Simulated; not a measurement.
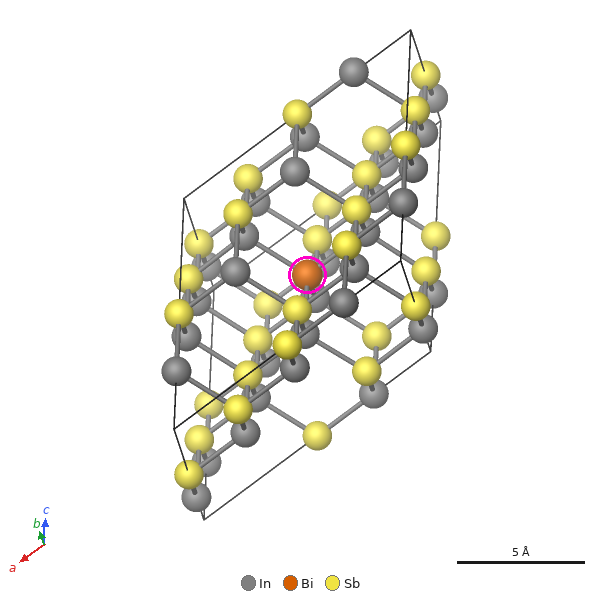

The image is a ball-and-stick drawing of a crystal, viewed from a general direction. One supercell is framed, with atoms on its boundary repeated. The host is InSb, in a cell of 32 sites, and the cell is neutral. A ring marks the defect's site.

> Find the defect and describe its site.

Bismuth on an antimony site (a substitutional impurity). It is bonded to four In in a tetrahedral arrangement at about 2.9 Å.

The atoms were relaxed in the host's cell with DFT PBE, scalar-relativistic, plane waves, PAW.

Cost: the PBE relaxation behind this took 3.5 min of wall time on 4 threads of Intel Xeon Platinum 8259CL (Skylake/Cascade Lake). Shared machine; development build.
